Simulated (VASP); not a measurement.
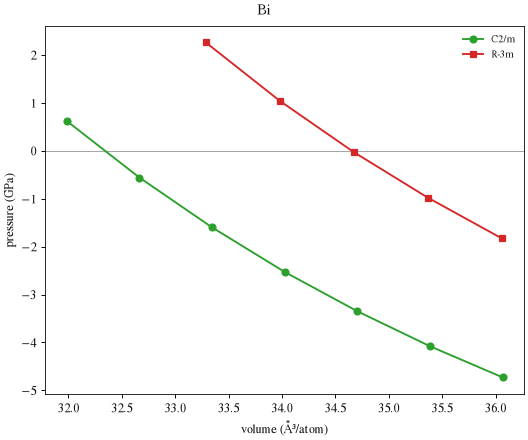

Plotted: pressure against volume, with one curve for each structure, for Bi.

Calculation (VASP 6.6.1): plane-wave DFT, no spin polarisation; energies at scaled volumes of the given cell, shape and fractions fixed, counted from the fit's minimum, third-order Birch-Murnaghan fit. Level: PBEsol.

- potentials: VASP PAW PBE potentials, recommended
- wave cutoff: 520 eV

Settings that differ: C2/m: k mesh 6×6×9, occupations Fermi–Dirac, smearing width 0.05 eV; R-3m: k mesh 6×6×6, occupations Gaussian, smearing width 0.02 eV.

> Order the curves by fitted equilibrium volume, smallest first.

C2/m 32.385, R-3m 34.714 Å³/atom.

> Order the curves by fitted bulk modulus, smallest first.

R-3m 50.4, C2/m 55.5 GPa.

Keep in mind: spin-orbit coupling left out, heavy elements; the atomic fractions, and in a volume scan the shape, are frozen while scaling, which makes layered, chain and framework solids too stiff.

Cost: 14 timed runs behind this (inputs of 2 atoms) needed 24 s to 4.3 min of wall time each (median 36 s), on one MPI rank of Intel Xeon 6975P-C (Granite Rapids) or Intel Xeon Platinum 8259CL (Skylake/Cascade Lake). The hosts were shared with other jobs, which can slow a run.
